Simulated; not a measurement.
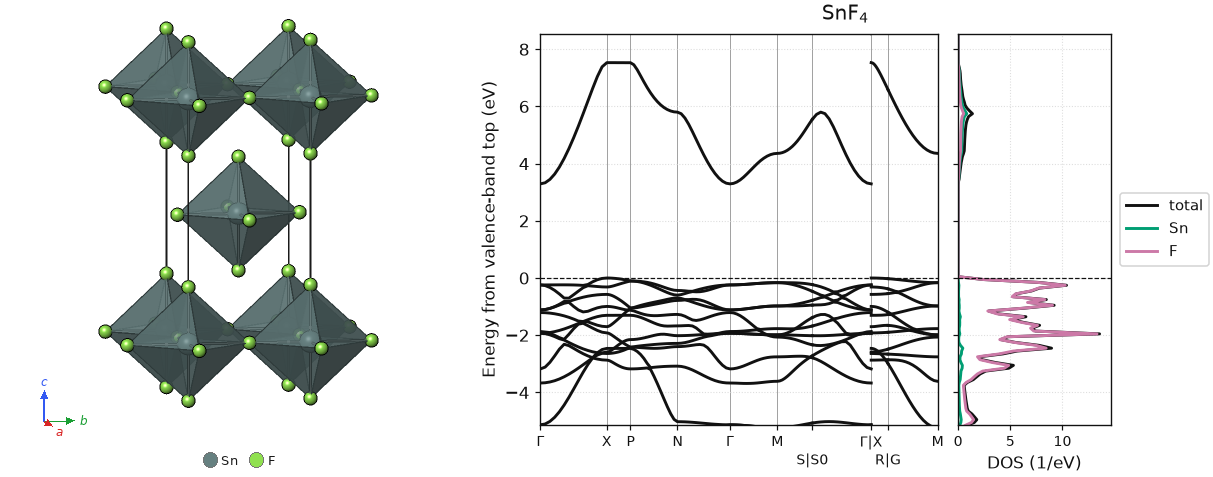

Band structure and density of states, beside the structure. Energies are counted from the top of the valence band. The partial curves are projected on Löwdin-orthogonalised atomic shells.

System: SnF4, space group I4/mmm (No. 139), 5 atoms in the cell.

```yaml
crystal:
  lattice:
    - [-2.05257, 2.05257, 4.07814]
    - [2.05257, -2.05257, 4.07814]
    - [2.05257, 2.05257, -4.07814]
  atoms:
    - { symbol: Sn, position: [0.00000, 0.00000, 0.00000] }
    - { symbol: F, position: [0.23156, 0.23156, 0.00000] }
    - { symbol: F, position: [0.76844, 0.76844, 0.00000] }
    - { symbol: F, position: [0.50000, 0.00000, 0.50000] }
    - { symbol: F, position: [0.00000, 0.50000, 0.50000] }
```

Level of theory: DFT PBEsol, scalar-relativistic, plane waves, PAW, no spin polarisation, 8×8×8 k mesh, 420 eV cutoff, Gaussian smearing of 0.02 eV.

**Metal, semiconductor or insulator, and what is the gap?**

The material is gapped. The gap along this path is 3.29 eV and indirect, from the valence-band top at X to the conduction-band bottom at Γ; the smallest direct gap is 3.53 eV, at Γ.

**How much do the top valence band and the lowest conduction band disperse along the path?**

The top valence band spans 0.5 eV and the lowest conduction band 4.2 eV.

Run time: the PBEsol single point behind this (5 atoms in its input) took 75 s (wall time) on one thread of Arm Neoverse V1, with a peak memory of 0.46 GiB. Command: `dft run input.yaml --threads 1 --pin off --max-ram 2560MiB --backend cpu --events-out ev --progress --plain --runs-dir out`. The host was shared with other jobs. The program was a development build.
